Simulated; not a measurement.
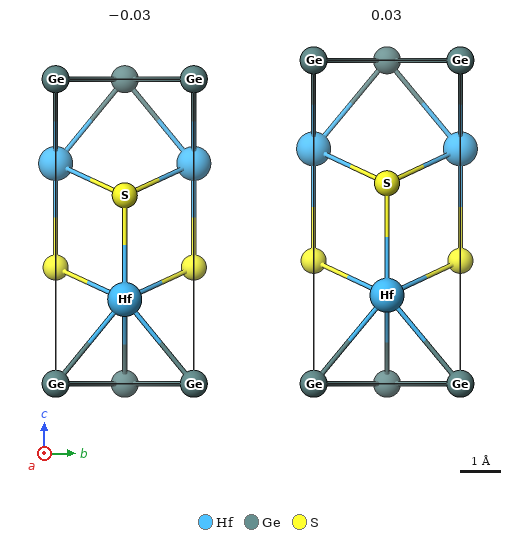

A crystal of HfGeS (set up in P4/nmm), under equal strain along all axes (cell held, atoms relaxed), with energies (extrapolated to zero smearing) counted from the relaxed crystal, which is the row at zero. The picture shows the first and the last member. A ball-and-stick model of the cell of the calculation, seen along the a axis.

Computed with an electronic-structure code: DFT PBEsol, scalar-relativistic, plane waves, PAW. (plane-wave cutoff 420 eV; k-point mesh 10 × 10 × 6; occupations gaussian; smearing width 0.1 eV; no spin polarisation; atoms relaxed in a fixed cell; force threshold 0.008 eV/Å)

```
strain  energy (meV/atom)  a (Å)  c (Å)
 −0.03              64.72  3.477  7.662
 −0.02              27.76  3.513  7.741
 −0.01               6.69  3.549  7.820
   0.0               0.00  3.585  7.899
  0.01               6.27  3.621  7.978
  0.02                  ?      ?      ?
  0.03              52.77  3.692  8.136
```

### Estimate the missing row from the others, and compare with the calculation.

A parabola through three neighbouring rows (0.0, 0.01, 0.03) gives, with Lagrange weights, (−0.3333)(0.00) + (1.0000)(6.27) + (0.3333)(52.77) = 23.86 meV/atom. The calculation gives 24.25 meV/atom (a = 3.657 Å, c = 8.057 Å). The estimate is 0.39 meV/atom too low. From the first member to the last: Hf–Hf 3.477 → 3.692 Å, Hf–S 2.617 → 2.817 Å, Hf–S 2.587 → 2.750 Å.

The whole series:

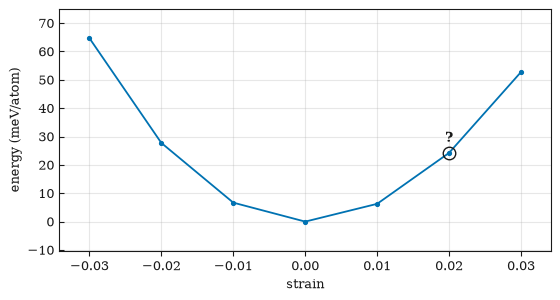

Each member starts from this one structure; whether another phase lies lower wasn't checked.

Wall-clock times with 6 atoms in the input, where recorded: PBEsol single point, 29 s; PBEsol relaxation (6 runs), 98 s to 2.6 min each. They ran on one thread of Arm Neoverse V1. Launch command: `dft run input.yaml --threads 1 --pin off --max-ram 2560MiB --backend cpu --events-out ev --progress --plain --runs-dir out`. This isn't a like-for-like benchmark. The hosts were shared with other jobs. The program was a development build.
